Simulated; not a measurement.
**CsPbCl3: 5 runs along one coordinate**

System: CsPbCl3 (5 atoms in the cell).
Method: DFT PBEsol, scalar-relativistic, plane waves, PAW, no spin polarisation.

The 5 runs differ only in the geometry, by a strain of the cell at fixed fractional positions. Against run 3, the strain is εyy = −0.01 η, εyz = η and εzz = −0.01 η. The structure derives from a Materials Project entry.

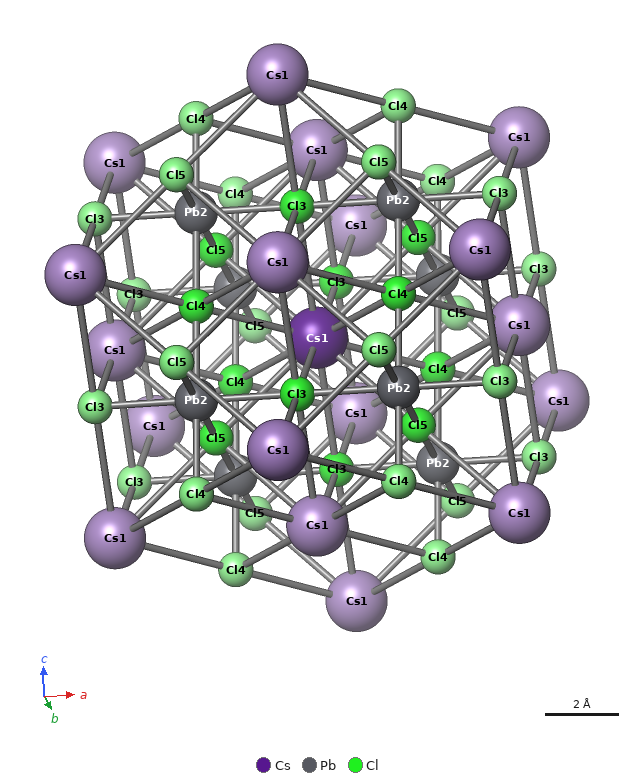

Figure 1. The structure of run 3 (ball-and-stick view of the cell of the calculation, seen at an oblique angle; neighbours outside the cell are drawn fainter; atoms are numbered from 1 in the order of the input).

### Input of run 3
```yaml
crystal:
  lattice:
    - [3.9732055433, 2.3344787292, 3.272469279]
    - [-3.9732055433, 2.3344787292, 3.272469279]
    - [0.0, -4.5473151407, 3.1864468557]
  atoms:
    - { symbol: Cs, position: [0.5, 0.5, 0.5] }
    - { symbol: Pb, position: [0.0, 0.0, 0.0] }
    - { symbol: Cl, position: [0.5, 0.0001652038, 0.9998347962] }
    - { symbol: Cl, position: [0.0001652038, 0.9998347962, 0.5] }
    - { symbol: Cl, position: [0.9998347962, 0.5, 0.0001652038] }
basis:
  ecutwfc: 420
kpoints:
  mp_grid: { grid: [6, 6, 6] }
hamiltonian:
  xc: pbesol
scf:
  occupations: { method: gaussian, width: 0.05 }
output:
  forces: true
  stress: true
  eigenvalues: true
```

Command:
```bash
dft run input.yaml --threads 1 --pin off --max-ram 2560MiB --backend cpu --events-out ev --progress --plain --runs-dir out
```

Run 4 differs from it as follows:
```diff
-    - [3.9732055433, 2.3344787292, 3.272469279]
-    - [-3.9732055433, 2.3344787292, 3.272469279]
-    - [0.0, -4.5473151407, 3.1864468557]
+    - [3.9732055433, 2.4155736077, 3.3298175613]
+    - [-3.9732055433, 2.4155736077, 3.3298175613]
+    - [0.0, -4.4662202622, 3.0717502912]
```

### Results, with one run withheld

```csv
run,strain parameter η (%),"free energy per atom, from the lowest run given (meV)",pressure (GPa),gap on the mesh (eV)
1,−6.2510,17.64,0.33,1.44
2,−3.7506,3.60,0.08,1.64
3,0.0000,0.00,0.02,1.76
4,2.5004,?,?,?
5,3.7506,21.48,0.36,1.48
```

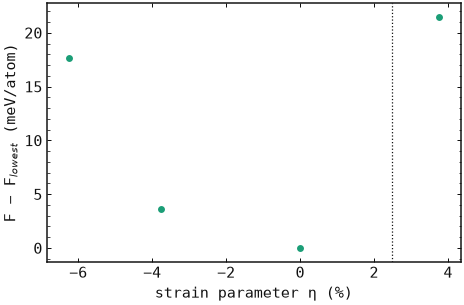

Figure 2. Free energy per atom of the runs given; the dotted line marks run 4.

Fit the runs given and predict run 4.

A quadratic polynomial in the coordinate, fitted to the 4 runs given, misses them by at most 0.54 meV per atom. With x = η + 1.5627, it reads F = −1.3332 − 0.17683 x + 0.83657 x² (meV per atom). At run 4 it gives 11.76 meV per atom, and the run itself gives 11.15. The fit has its minimum at η = −1.4570 %. The gap on the mesh lies between 1.44 eV (run 1) and 1.76 eV (run 3); run 4 has 1.59 eV. These are gaps of this functional on this mesh, which can miss the band edges; they aren't the measured gap.

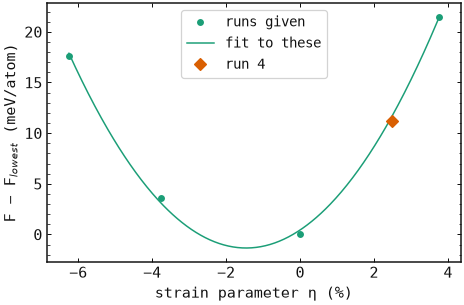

Figure 3. The fit and the withheld run.

### Output, shortened to warnings, some set-up lines, iterations and results (run 4)
```
Basis set: ecut = 420 eV, 3447 PW (Γ), exchange–correlation on 80×80×80 points (8 copies of the dense FFT grid, shifted against one another)
Symmetry: 2 space group operations
k-points: 68 of 216 (time reversal used)
Initial density: superposition of atomic densities (neutral atoms: chi_scale 0, normalization atom), corrected by the library's trained network
[...]
SCF iter   1: F=—  HF=-20530.570549 eV  |F-HF|=—  |Δ(HF+E_count)|=         —  Δρ=3.16e-3  dr2=2.79e-2  ethr=1.77e-3  ⟨swp⟩=7.4  Hψ=9631  notcnv=0
SCF iter   2: F=—  HF=-20530.561969 eV  |F-HF|=—  |Δ(HF+E_count)|=   8.58e-3  Δρ=1.02e-3  dr2=2.17e-3  ethr=6.35e-5  ⟨swp⟩=2.1  Hψ=3083  notcnv=0  defer=30
SCF iter   3: F=—  HF=-20530.561658 eV  |F-HF|=—  |Δ(HF+E_count)|=   3.11e-4  Δρ=3.53e-4  dr2=1.76e-4  ethr=4.94e-6  ⟨swp⟩=2.1  Hψ=3141  notcnv=0  defer=30
SCF iter   4: F=—  HF=-20530.561731 eV  |F-HF|=—  |Δ(HF+E_count)|=   7.31e-5  Δρ=7.03e-5  dr2=1.04e-5  ethr=4.00e-7  ⟨swp⟩=2.5  Hψ=3114  notcnv=0  defer=30
SCF iter   5: F=—  HF=-20530.561734 eV  |F-HF|=—  |Δ(HF+E_count)|=   2.93e-6  Δρ=1.59e-5  dr2=4.58e-7  ethr=2.35e-8  ⟨swp⟩=2.0  Hψ=2676  notcnv=0  defer=30
SCF iter   6: F=-20530.561735 eV  HF=-20530.561735 eV  |F-HF|=7.39e-9  |Δ(HF+E_count)|=   1.10e-6  Δρ=2.14e-6  dr2=1.17e-8  ethr=2.27e-10  ⟨swp⟩=10.6  Hψ=9687  notcnv=0
SCF 1 converged in 6 iterations: F = -20530.561735 eV  dr2 = 1.17e-8
SCF converged after 6 iterations
Free energy (F): -20530.561735 eV
Harris-Foulkes:  -20530.561735 eV  (|F-HF|=7.39e-9)
Internal energy: -20530.561735 eV  (E = F + TS)
E sigma→0 (E₀):  -20530.561735 eV
Fermi energy:    4.761234 eV
--- Per-component energies (eV) ---
  E_band       = -239.929093
  E_kinetic    = 911.478788
  E_local      = -2680.005228  (includes V_loc(G=0)·N_el)
  E_nonlocal   = 470.262533
  E_hartree    = 1012.587881
  E_xc         = -710.404644
  E_vxc        = -623.590593  (∫ρ·V_xc dr)
  E_paw        = -17161.217632  (= ΣΔE_a)
  E_vpaw       = -343.250955  (= ΣTr[D̂ρ^β])
  E_aug_tail   = 0.000326  (compensation charges beyond the density's cutoff)
  E_ewald      = -2373.705332
  E_core_change = 0.441573  (= ΣΔE_core)
  E_smearing   = -0.000000  (= −TS)
  E_closure    = 0.000000  (closes the sum)
  Σ components = -20530.561735   (vs F -20530.561735, Δ=0.00e0)
--- Forces (eV/Å), atoms counted from 1 ---
  atom   1  Cs     0.00004284    -0.00000000     0.00000000
  atom   2  Pb    -0.00054944     0.00000000    -0.00000000
  atom   3  Cl     0.00007972    -0.00016475     0.00013973
  atom   4  Cl     0.00034700    -0.00000000     0.00000000
  atom   5  Cl     0.00007972     0.00016475    -0.00013973
  max |Σ_I F_I| component: 1.61e-7 eV/Å
--- Stress (GPa, compression-positive) ---
       -0.619201       0.000000       0.000000
        0.000000       1.046017      -1.540718
        0.000000      -1.540718       0.169490
  P = ⅓ Tr σ = 0.1988 GPa (1.988 kbar)
```

Notes: Spin–orbit coupling is left out, which matters for Pb.

Cost: 5 timed runs behind this (PBEsol single point; inputs of 5 atoms) took 50 to 68 s of wall time each (median 54 s), on one thread of Intel Xeon at 2.5 GHz (Skylake/Cascade Lake). The hosts were shared, so the times are rough. The program was a development build.
